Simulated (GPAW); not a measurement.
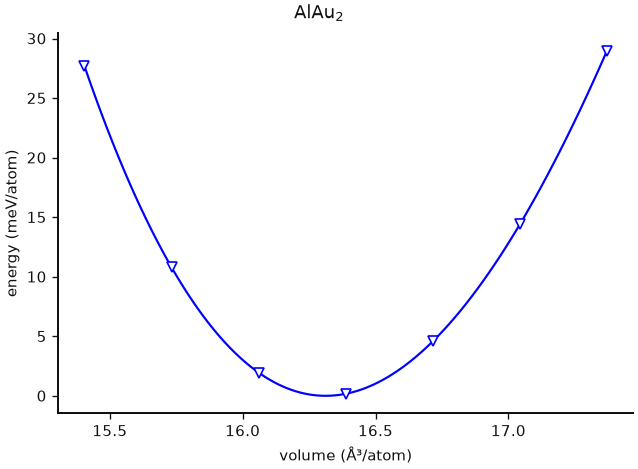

The plot gives the computed energy against volume for AlAu₂, space group I4/mmm (No. 139).

Structure:
```yaml
crystal:
  lattice:
    - [-1.67151, 1.67151, 4.39908]
    - [1.67151, -1.67151, 4.39908]
    - [1.67151, 1.67151, -4.39908]
  atoms:
    - { symbol: Au, position: [0.34373, 0.34373, 0.00000] }
    - { symbol: Au, position: [0.65627, 0.65627, 0.00000] }
    - { symbol: Al, position: [0.00000, 0.00000, 0.00000] }
```

Computed with GPAW 26.7.0: PAW DFT in plane waves, on a grid or in atomic orbitals, no spin polarisation; energies at scaled volumes of the given cell, shape and fractions fixed, counted from the fit's minimum, third-order Birch-Murnaghan fit. Level: PBEsol.

| setting | value |
| --- | --- |
| k mesh | 11×11×11 |
| occupations | Fermi–Dirac |
| smearing width | 0.05 eV |
| potentials | PAW data sets made by gpaw setup for the functional |
| wave cutoff | 600 eV |
| program settings | basis pw |

From this curve and the settings, what does the calculation give for the pressure at the same points?

The pressure falls from 10.36 GPa at volume 15.40 Å³/atom to −8.22 GPa at 17.37 Å³/atom, and changes sign near 16.31 Å³/atom.

```csv
volume (Å³/atom),pressure (GPa)
15.40,10.36
15.73,6.17
16.06,2.49
16.39,-0.75
16.72,-3.58
17.04,-6.05
17.37,-8.22
```

Caveats: spin-orbit coupling left out, heavy elements; the atomic fractions, and in a volume scan the shape, are frozen while scaling, which makes layered, chain and framework solids too stiff.

The PBEsol equation of state behind this (3 atoms in its input) took 11 min of wall time on 4 MPI ranks of Intel Xeon at 2.5 GHz (Skylake/Cascade Lake). The host was shared with other jobs.
